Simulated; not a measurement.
```
W Al B
1.0
     3.17097    0.00000    0.00000
     0.00000   13.77286    0.00000
     0.00000    0.00000    3.07232
W Al B
4 4 4
Direct
  0.00000 0.91002 0.25000
  0.50000 0.41002 0.25000
  0.00000 0.08998 0.75000
  0.50000 0.58998 0.75000
  0.00000 0.30058 0.75000
  0.50000 0.80058 0.75000
  0.00000 0.69942 0.25000
  0.50000 0.19942 0.25000
  0.00000 0.46450 0.75000
  0.50000 0.96450 0.75000
  0.00000 0.53550 0.25000
  0.50000 0.03550 0.25000
```

Space group Cmcm; computed pressure about 9 GPa in this cell.

The calculation used DFT, PAW plane waves, r2SCAN.

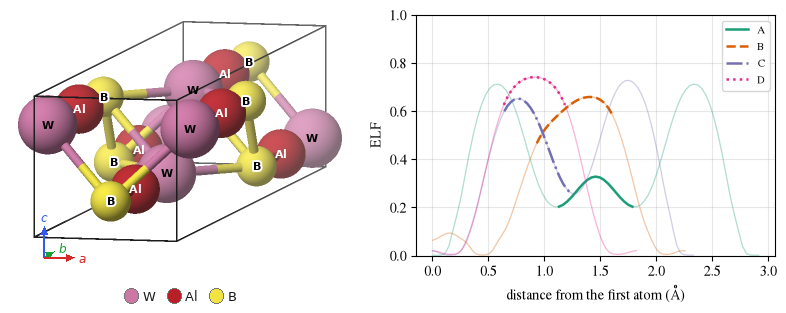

AlBW. Electron localisation function along straight lines between neighbouring atoms. Thin, pale parts lie inside the atomic spheres. The structure is drawn too.

In a PAW calculation such maps are meaningful between the atoms, not at the nuclei.

### Which curve belongs to which contact (Al–B, B–B, B–W and W–W)? The first atom named is at distance zero.

Curve A: W–W (2.92 Å): the ELF is about 0.35 at the midpoint. Curve B: Al–B (2.26 Å): the ELF peaks at about 0.65 in the valence shell of B, 0.8 Å from its nucleus, and is about 0.60 at the midpoint. Curve C: B–W (2.33 Å): the ELF peaks at about 0.65 in the valence shell of B, 0.8 Å from its nucleus, and is about 0.30 at the midpoint. Curve D: B–B (1.82 Å): the ELF peaks at about 0.75 between the atoms.

Time and hardware: the run behind this (6 atoms in its input) took 2 min (wall time) on one thread (processor not recorded). The program was a development build.
